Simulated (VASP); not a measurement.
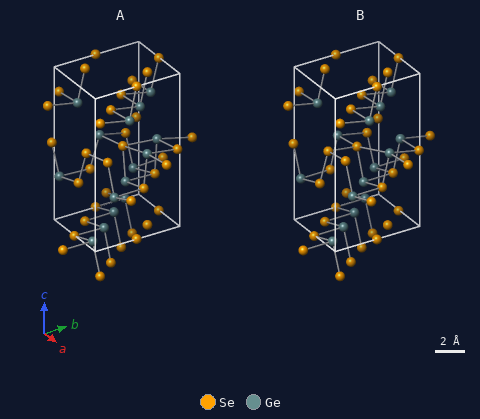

Two geometries of a defect cell of composition Ge₁₅Se₁₇, drawn at one scale. One is the start of a relaxation, the other its converged end. Style: ball-and-stick. Shown: the cell of the calculation (origin shifted), slightly off an axis.

These are results of Kohn-Sham DFT of a periodic cell, PBE, VASP PAW PBE potentials, recommended (VASP 6.6.1), not measurements. Set-up: plane-wave cutoff 450 eV; k-point mesh 2 × 2 × 2; occupations gaussian; smearing width 0.01 eV; no spin polarisation.

### Which geometry has the lower energy?

Structure A is the relaxed one. The run lets the atoms move in a fixed cell. A Se atom moves most: 0.43 Å along [1 2 0]. By element the largest moves are Se 0.43 Å, Ge 0.25 Å. The cell doesn't change. Some distances before and after: Se–Se 2.593 → 3.343 Å, Ge–Se 3.353 → 2.695 Å, Ge–Se 2.646 → 2.940 Å, Ge–Se 3.387 → 3.101 Å. New near contacts form, among them: Ge–Se (3.35 → 2.69 Å). Among the angles between lasting bonds that change: Se–Se–Ge 97.8° → 82.4°, Ge–Se–Ge 102.9° → 93.0°, Se–Ge–Se 93.2° → 84.6°. The energy falls by 1.023 eV per cell of the calculation in 23 geometry steps. Largest force component: 1.1 eV/Å at the start, 0.019 eV/Å at the end. It ran on 1 × NVIDIA H100 80GB with 1 thread of AMD EPYC 7R13 Processor (Zen 3), on a shared host.

The PBE relaxation behind this (32 atoms in its input) took 59 min of wall time on one NVIDIA H100 GPU, with one MPI rank of AMD EPYC 7R13 (Zen 3). Command: `mpirun -np 1 vasp_std > vasp.out`. The machine and GPU were shared with other jobs, which can slow a run.
